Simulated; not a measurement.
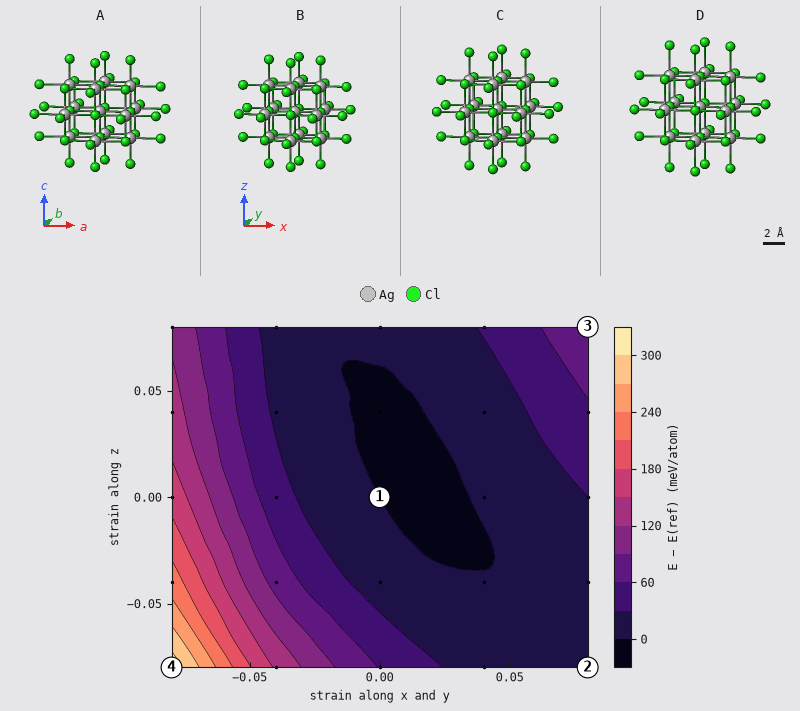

A scan of crystalline AgCl (Fm-3m): the cell is strained equally along x and y and separately along z, with the atoms kept at their fractional coordinates. x, y and z are the Cartesian axes of the input. The map is interpolated between the computed points (dots). The frames are shuffled; each belongs to one numbered point. A ball-and-stick model of the conventional cell (4 times the calculation's cell), seen along the b axis, with a slight tilt. Lengths and directions refer to the drawn axes.

Computed with DFT PBE, scalar-relativistic, plane waves, PAW. (plane-wave cutoff 420 eV; k-point mesh 8 × 8 × 8; occupations gaussian; smearing width 0.05 eV; no spin polarisation). Energies (free energies at the smearing named) are counted from the cell as listed in its source, which wasn't relaxed.

### Which frame belongs to which numbered point?

Point 1 is frame C, at (0.000, 0.000) and 0 meV/atom; 2 is frame A, at (0.080, −0.080) and 15 meV/atom; 3 is frame D, at (0.080, 0.080) and 86 meV/atom; 4 is frame B, at (−0.080, −0.080) and 319 meV/atom. In pairs of (strain along x and y; strain along z): the lowest computed point lies at (0.000, 0.040) (−3 meV/atom), the highest at (−0.080, −0.080) (319 meV/atom). The valley is tilted: raising the in-plane strain is made harder by raising the strain along z. Over the ranges scanned the energy rises more along the first axis, the in-plane strain. The pressure runs from −4.9 GPa at (0.080, 0.080) to 25.3 GPa at (−0.080, −0.080).

Run times: 25 of the runs behind this (PBE single point; inputs of 2 atoms) took 1.2 to 3.3 s of wall time each (median 2.7 s), on one thread of Arm Neoverse N1 (where recorded). Launch command of the longest: `dft run input.yaml --threads 1 --pin off --max-ram 1228MiB --backend cpu --events-out ev --progress --plain --runs-dir out`. Some hosts were shared, and the program was a development build.
